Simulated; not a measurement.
This input was run:

```
crystal:
  lattice:
    - [3.8668725603, 0.0, 0.0]
    - [-1.9334362801, 3.3488098704, 0.0]
    - [0.0, 0.0, 33.3455159557]
  atoms:
    - { symbol: Te, position: [0.4184635921, 0.5815364079, 0.5261296586] }
    - { symbol: Pt, position: [0.7518163426, 0.2481836574, 0.572255206] }
    - { symbol: Te, position: [0.0851909653, 0.9148090347, 0.6152471943] }
    - { symbol: Te, position: [0.4191080052, 0.5808919948, 0.6903239583] }
    - { symbol: Pt, position: [0.7524249804, 0.2475750196, 0.7335048706] }
    - { symbol: Te, position: [0.0857792602, 0.9142207398, 0.7783124762] }
basis:
  ecutwfc: 420
kpoints:
  mp_grid: { grid: [9, 9, 1] }
hamiltonian:
  xc: pbe
  dispersion: d3bj
scf:
  occupations: { method: gaussian, width: 0.1 }
output:
  forces: true
  stress: true
  eigenvalues: true
  write_density: true
  write_potential: true
  elf: true
  volumetric_format: npy
efield:
  axis: 3
  dipole_correction: true
  ramp_width: 0.04
```

Launched with:
```bash
dft run input.yaml --threads 4 --pin off --max-ram 10240MiB --backend cpu --events-out ev --progress --plain --runs-dir out
```

What does the potential across the slab give for the work function?

The work function is 4.23 eV on the top face and 4.25 eV on the bottom face. The two vacuum levels nearly agree, so the slab has next to no dipole along its normal. The outermost atoms are 8.4 Å apart, which leaves 24.9 Å of vacuum in a cell 33.3 Å high.

Spin-orbit coupling is left out, which matters for Pt.

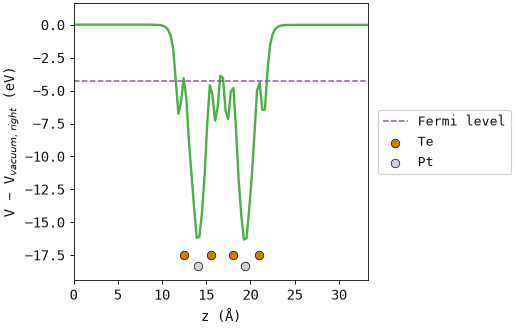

Plane-averaged electrostatic potential energy of an electron across the slab; circles at the bottom mark the heights of the atoms.

Cost: the PBE+D3(BJ) single point behind this (6 atoms in its input) needed 28 s of wall time on 4 threads of Intel Xeon Platinum 8488C (Sapphire Rapids), with a peak memory of 1.2 GiB. The host was shared, and the program was a development build.
